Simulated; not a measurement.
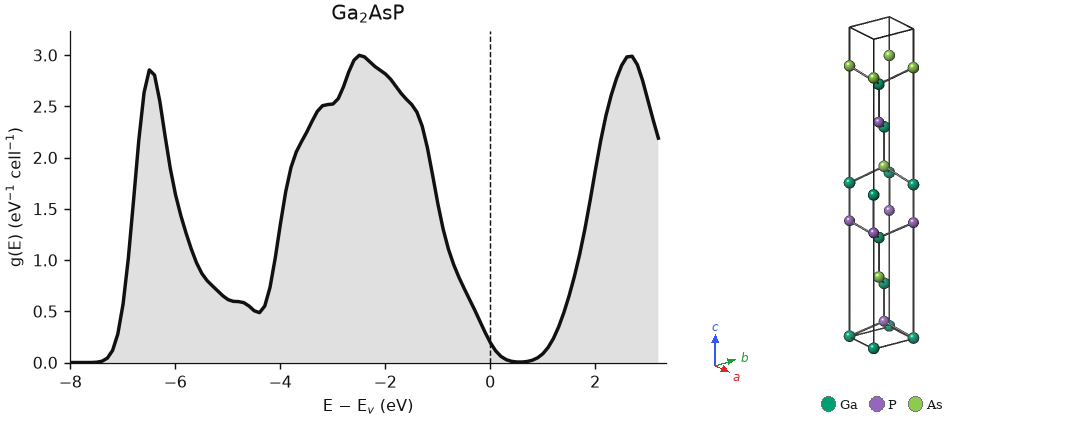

Density of states, beside the structure. Energies are counted from the top of the valence band. The DOS curve is built from the levels of the k mesh with Gaussians 0.55 eV wide, which also blur the band edges; ripples of that width can come from the mesh.

System: Ga₂AsP, space group R3m, 4 atoms in the primitive cell, relaxed with r2SCAN; a = 3.930 Å, c = 19.260 Å (hexagonal axes).

Level of theory: PBE, built-in PAW set, no spin polarisation, no spin-orbit coupling, 8×8×8 k mesh, 420 eV cutoff, Fermi-Dirac smearing of 0.02 eV.

**Is there a gap at the Fermi level, and how wide?**

There is a gap; over the k points computed it is 1.00 eV (direct to within 0.02 eV).

Spin-orbit coupling is left out, which matters for As. LDA, GGA and most meta-GGA functionals understate gaps. The cell comes from a database of computed structures, and whether it is the stable form of this composition wasn't checked.

Timing: the PBE band structure behind this (4 atoms in its input) took 9.7 s (wall time) on 2 threads of Arm Neoverse V2, with a peak memory of 0.41 GiB. The host was shared, so the time is rough. The program was a development build.
